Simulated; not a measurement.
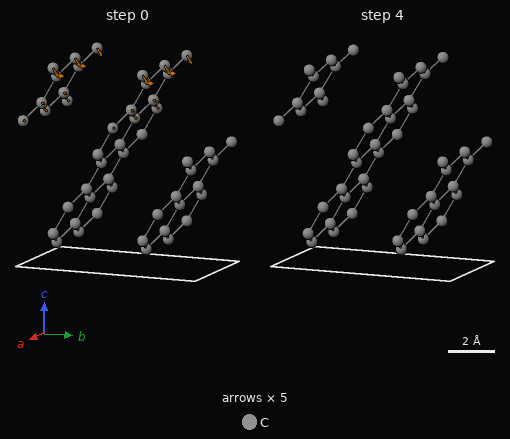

The structure of a slab of composition C (cut from the Fmmm phase) before (left) and after (right) a constrained relaxation, at one scale. The orange arrows give the displacements, 5 times their true length.

Style: ball-and-stick. Shown: the 1 × 2 repeat of the cell, outlined in the plane, without the vacuum, slightly off an axis.

Case: lower part held, upper part relaxed from the bulk's places. The slab is the (0 1 1) face of C. 8 atoms are held fixed.

Method: DFT PBEsol, scalar-relativistic, plane waves, PAW.

Input
```yaml
crystal:
  lattice:
    - [4.9177048336, 0.0, 0.0]
    - [0.0, 4.2614789183, 0.0]
    - [0.0, 0.0, 22.9926192905]
  atoms:
    - { symbol: C, position: [0.75, 0.3329292688, 0.3261916316] }
    - { symbol: C, position: [0.25, 0.3329292688, 0.3261916316] }
    - { symbol: C, position: [0.5, 0.4161283432, 0.352922617] }
    - { symbol: C, position: [0.0, 0.4161283432, 0.352922617] }
    - { symbol: C, position: [0.0, 0.5826151395, 0.4064130694] }
    - { symbol: C, position: [0.5, 0.5826151395, 0.4064130694] }
    - { symbol: C, position: [0.75, 0.6658142139, 0.4331440549] }
    - { symbol: C, position: [0.25, 0.6658142139, 0.4331440549] }
    - { symbol: C, position: [0.25, 0.8323010102, 0.4866345073] }
    - { symbol: C, position: [0.75, 0.8323010102, 0.4866345073] }
    - { symbol: C, position: [0.0, 0.9155000846, 0.5133654927] }
    - { symbol: C, position: [0.5, 0.9155000846, 0.5133654927] }
    - { symbol: C, position: [0.5, 0.0819868809, 0.5668559451] }
    - { symbol: C, position: [0.0, 0.0819868809, 0.5668559451] }
    - { symbol: C, position: [0.25, 0.1651859553, 0.5935869306] }
    - { symbol: C, position: [0.75, 0.1651859553, 0.5935869306] }
    - { symbol: C, position: [0.75, 0.3316727516, 0.647077383] }
    - { symbol: C, position: [0.25, 0.3316727516, 0.647077383] }
    - { symbol: C, position: [0.5, 0.414871826, 0.6738083684] }
    - { symbol: C, position: [0.0, 0.414871826, 0.6738083684] }
basis:
  ecutwfc: 420
kpoints:
  mp_grid: { grid: [6, 6, 1] }
hamiltonian:
  xc: pbesol
scf:
  occupations: { method: gaussian, width: 0.05 }
output:
  forces: true
  eigenvalues: true
  write_density: true
  write_potential: true
  elf: true
  volumetric_format: npy
relax:
  adjacent_minimum: "off"
  f_tol: 0.02
  max_steps: 90
  constraints: [{ sites: [0, 1, 2, 3, 4, 5, 6, 7] }]
efield:
  axis: 3
  dipole_correction: true
  ramp_width: 0.04
```

Run as
```bash
dft run input.yaml --threads 2 --pin off --max-ram 5120MiB --backend cpu --events-out ev --progress --plain --runs-dir out
```

> Describe what moved and what it gained.

The largest moves, 0.10 Å, are those of C19 and C20. C19 goes at 34° to the normal (−c side). The cell doesn't change. Among the contacts that change: C15–C18 1.420 → 1.469 Å, C17–C19 1.419 → 1.375 Å, C11–C14 1.420 → 1.430 Å, C13–C15 1.419 → 1.412 Å. Bond angles that change, for instance: C19–C17–C20 120.0° → 126.7°, C16–C17–C19 120.0° → 116.6°. The energy falls by 0.259 eV per cell of the calculation in 3 accepted moves (4 points after the start). Largest force component left free by the constraints: 2.7 eV/Å at the start, 0.018 eV/Å at the end. 1 step only repeated the SCF at the same geometry.

Run time: the PBEsol relaxation behind this (20 atoms in its input) took 3.7 min of wall time on 2 threads of AMD EPYC 7R43 (Zen 3), with a peak memory of 0.91 GiB. The host was shared, so the time is rough. The program was a development build.
